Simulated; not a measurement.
System: RbNbO₃, space group P4mm (No. 99).

The cell holds 5 atoms.

Computed with an electronic-structure code: volume and cell lengths of one structure relaxed by several density functionals; plane waves with PAW datasets, Γ-centred k mesh. All runs: no spin polarisation.

occupations Gaussian; smearing width 0.02 eV.

The space group named is that of the starting cell.

What does the calculation give for the volume by functional? The cases: PBE; PBE+D3(BJ); PBEsol.

PBEsol gives 15.99 Å³/atom, PBE+D3(BJ) 16.28 Å³/atom and PBE 17.00 Å³/atom.

| functional | volume (Å³/atom) | gap on the k mesh (eV) |
| --- | --- | --- |
| PBE | 17.00 | 1.642 |
| PBE+D3(BJ) | 16.28 | 1.675 |
| PBEsol | 15.99 | 1.657 |

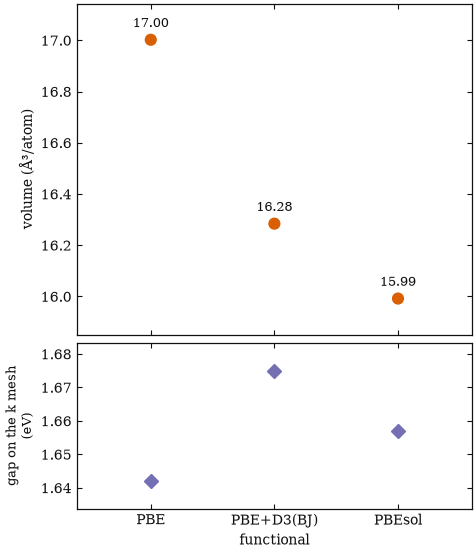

Timing: 3 of the runs behind this (inputs of 5 atoms) took 26 s to 2.5 min of wall time each, on one thread of Arm Neoverse V2. The hosts were shared, and the program was a development build.
